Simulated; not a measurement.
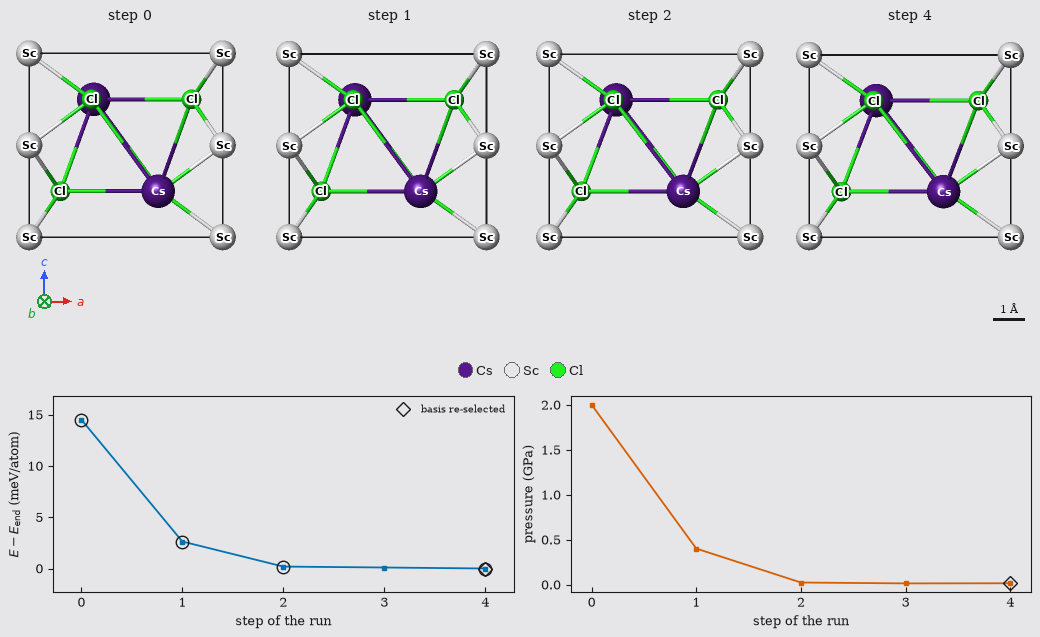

Frames of a relaxation of solid CsScCl3 (built on the database type), marked on the history of the run. A ball-and-stick model of the cell of the calculation, seen along the b axis.

Case: structure reported for this formula (P6_3/mmc, No. 194).

Theory: DFT PBE, scalar-relativistic, plane waves, PAW. Settings: plane-wave cutoff 420 eV; k-point mesh 6 × 6 × 6; occupations gaussian; smearing width 0.1 eV; no spin polarisation; cell and atoms relaxed; force threshold 0.01 eV/Å; at most 80 steps.

Question: What happens along the run?

Answer: The energy falls by 14.5 meV per atom in 3 accepted moves (4 points after the start). Largest force component: 0.37 eV/Å at the start, 0.0028 eV/Å at the end. Pressure: 2.00 GPa at the start and 0.02 GPa at the end. At 1 point the geometry stayed and the basis and grid were re-selected for the new cell (energy shift of 0.1 meV per atom at most each time). The largest moves relative to the cell, 0.015 Å, are those of Cl atoms. Sc and Cs stay in place. Cell: a = b 7.350 → 7.657 Å (+4.2 %), c 6.045 → 5.991 Å (−0.9 %). Volume +7.6 %. Near-neighbour distances that change, for instance: Cl–Cs 3.676 → 3.830 Å, Cl–Sc 2.548 → 2.597 Å, Cl–Cs 3.734 → 3.776 Å, Sc–Sc 3.022 → 2.996 Å. Bond angles that change, for instance: Cs–Cl–Cs 108.1° → 105.0°, Cs–Cl–Sc 89.6° → 92.3°, Sc–Cl–Sc 72.8° → 70.4°. The space group stays P6_3/mmc (No. 194). Cost: 2.7 min on 1 thread of Arm Neoverse V1, on a shared host, peak memory 0.72 GiB. From step 0 to 1: Cl atoms move most (0.02 Å), volume +3.6 %, energy −11.9 meV per atom. From step 1 to 2: Cl atoms move most (0.04 Å), volume +3.8 %, energy −2.4 meV per atom. From step 2 to 4: energy −0.2 meV per atom.

```
step  E − E(0), meV/atom  largest force component, eV/Å  pressure, GPa  volume, Å³/atom                      note
   0                0.00                         0.3661           2.00           28.281                          
   1              -11.89                         0.0308           0.40           29.300                          
   2              -14.33                         0.0200           0.02           30.426                          
   3              -14.42                         0.0028           0.01           30.421                          
   4              -14.52                         0.0028           0.02           30.421  same geometry, new basis
```
